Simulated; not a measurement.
System: corundum-type Al₂O₃, space group R-3c, 10 atoms in the primitive cell.

Space group R-3c:H (No. 167). a = 4.760 Å, b = 4.760 Å, c = 12.996 Å, α = 90.00°, β = 90.00°, γ = 120.00°
```tsv
atom	site	symmetry	x	y	z
Al	12c	3.	0.6667	0.3333	0.1855
O	18e	.2	0.9733	0.6400	0.0833
```

Level of theory: PBE, all-electron LAPW, no spin polarisation, no spin-orbit coupling, 7×7×7 k mesh in the self-consistent step, Fermi-Dirac smearing of 0.05 eV.

Predict the main features of the band structure. The path is Γ–L–B1.

The bands leave a gap. The gap along this path is 6.22 eV and direct: both edges lie at Γ. The top valence level at Γ is a single band, not degenerate (spin aside). The next level lies only 0.05 eV lower. The top valence band spans 0.5 eV and the lowest conduction band 3.5 eV. The direct gaps are 9.75 eV at L, 6.22 eV at Γ and 10.22 eV at B1.

LDA, GGA and most meta-GGA functionals understate gaps. The cell is at 7 GPa in this functional. In reduced coordinates of the cell that was run, L is (0.5, 0, 0) and B1 is (0.5, 0.234, −0.234).

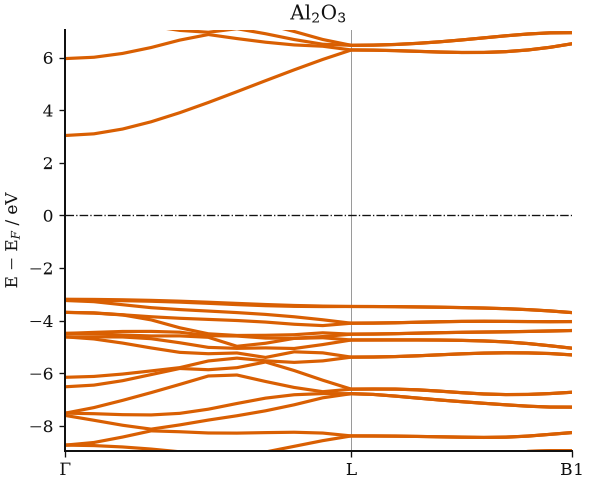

Band structure. Energies are counted from the Fermi level.

Cost: the run behind this (10 atoms in its input) took 23 s of wall time on 8 threads of Intel Xeon at 2.5 GHz (Skylake/Cascade Lake), with a peak memory of 1 GiB. Command: `dft run input.yaml --threads 8 --pin off --max-ram 24576MiB --backend cpu --events-out ev --progress --plain --runs-dir out`. The host was shared, and the program was a development build.
